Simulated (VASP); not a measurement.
```xyz
24
Lattice="9.4265 0.0000 0.0000 -4.7132 8.1636 0.0000 0.0000 0.0000 5.6520" Properties=species:S:1:pos:R:3 pbc="T T T"
Si    2.3644    3.0097    0.4725
Si   -2.3487    5.7309    2.3564
Si    7.0776    0.2886    4.2405
Si    0.0000    0.0000    1.6230
Si    4.7133    2.7212    3.5070
Si    0.0000    5.4424    5.3910
Si    5.6377    0.5428    0.4725
Si    0.9245    3.2640    2.3564
Si    5.6377    5.9852    4.2405
Si   -2.3644    7.8750    1.4115
Si    7.0620    2.4327    3.2956
Si    2.3488    5.1538    5.1795
Si   -0.9245    2.1784    1.4115
Si    3.7887    4.8996    3.2956
Si   -0.9245    7.6208    5.1795
Si    4.7133    2.7212    0.2610
Si    0.0000    5.4424    2.1450
Si    0.0000    0.0000    4.0290
Si    3.2890    6.2737    1.4115
Si    3.2889    0.8314    3.2956
Si   -1.4243    3.5525    5.1795
Si    6.1375    4.6110    0.4725
Si    1.4243    7.3322    2.3564
Si    1.4242    1.8899    4.2405
```

Space group R-3; a cell that goes back to a database of computed crystals (as listed there, or changed since), not necessarily the ambient phase.

Method: VASP, Kohn-Sham DFT of a periodic cell, PBE, VASP PAW PBE potentials, recommended.

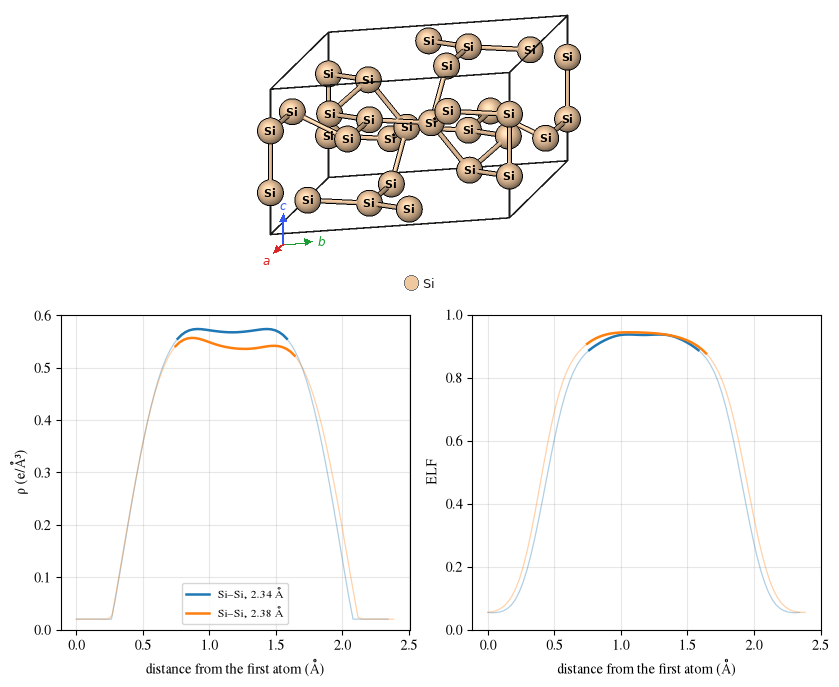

Si. Valence charge density (pseudo) and electron localisation function along straight lines between neighbouring atoms. Thin, pale parts lie inside the atomic spheres. The structure is drawn too.

Core electrons are frozen (PAW), and the valence fields are smoothed inside the atomic spheres.

Compare the contacts.

Si–Si (2.34 Å): ρ is about 0.57 e/Å³ halfway; the ELF peaks at about 0.95 between the atoms; a covalent bond.
Si–Si (2.38 Å): the density is about 0.54 e/Å³ at the midpoint; the ELF peaks at about 0.95 between the atoms, as expected for a covalent bond.

Timing: the PBE single point behind this (8 atoms in its input) needed 4.8 min (wall time) on one MPI rank of Intel Xeon Platinum 8375C (Ice Lake). Command: `mpirun -np 1 vasp_std > vasp.out`. The host was shared with other jobs, which can slow a run.
